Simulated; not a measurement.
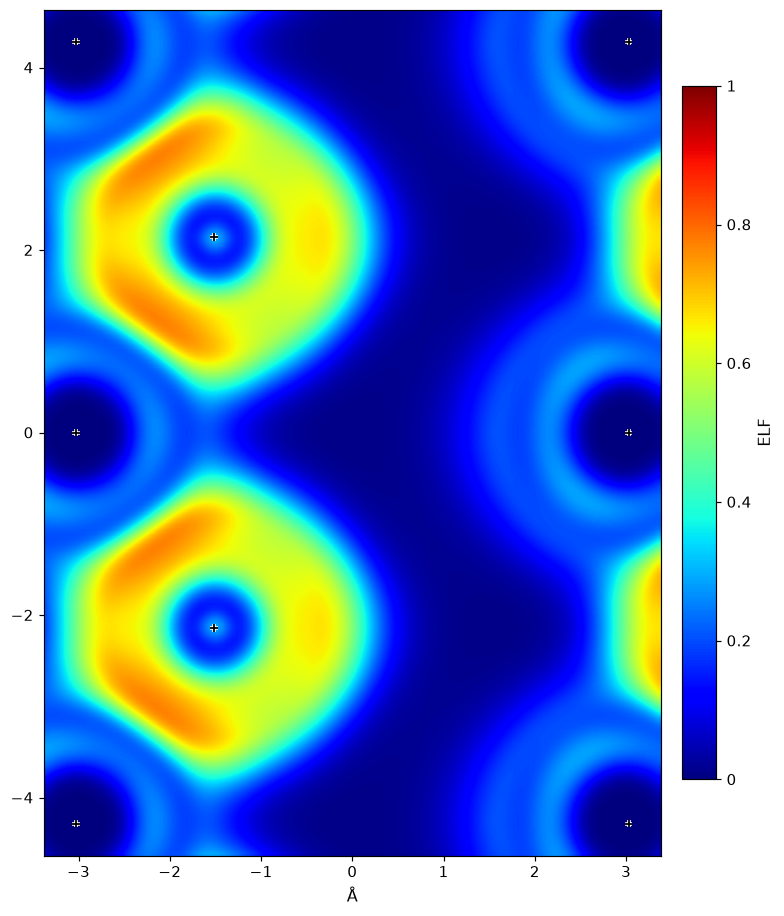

The ELF on a plane through atoms (crosses mark nuclei in the plane).

The calculation used DFT HSE06, spin-orbit coupling, plane waves, PAW.

Candidates:
A. HfS₂, a = 3.47 Å, b = 3.47 Å, c = 5.35 Å, α = 90.00°, β = 90.00°, γ = 120.00°. Space group P-3m1; a cell that goes back to a database of computed crystals (as listed there, or changed since), not necessarily the ambient phase.
B. InAs, a = 6.06 Å, b = 6.06 Å, c = 6.06 Å, α = 90.00°, β = 90.00°, γ = 90.00°. Space group F-43m; a generated structure, not necessarily the stable one.

Which system is this?

Answer. Candidate B: InAs on the (101) plane of the conventional cell, which holds In and As. In–As (2.62 Å): the ELF peaks at about 0.75 between the atoms (localised, covalent bonding).

Time and hardware: of two timed runs behind this (HSE06 single point with spin-orbit coupling), the shorter took 99 s of wall time and the longer 3.4 min, on 4 to 8 threads of Intel Xeon Platinum 8259CL (Skylake/Cascade Lake) or Intel Xeon Platinum 8375C (Ice Lake). Shared hosts; development build.
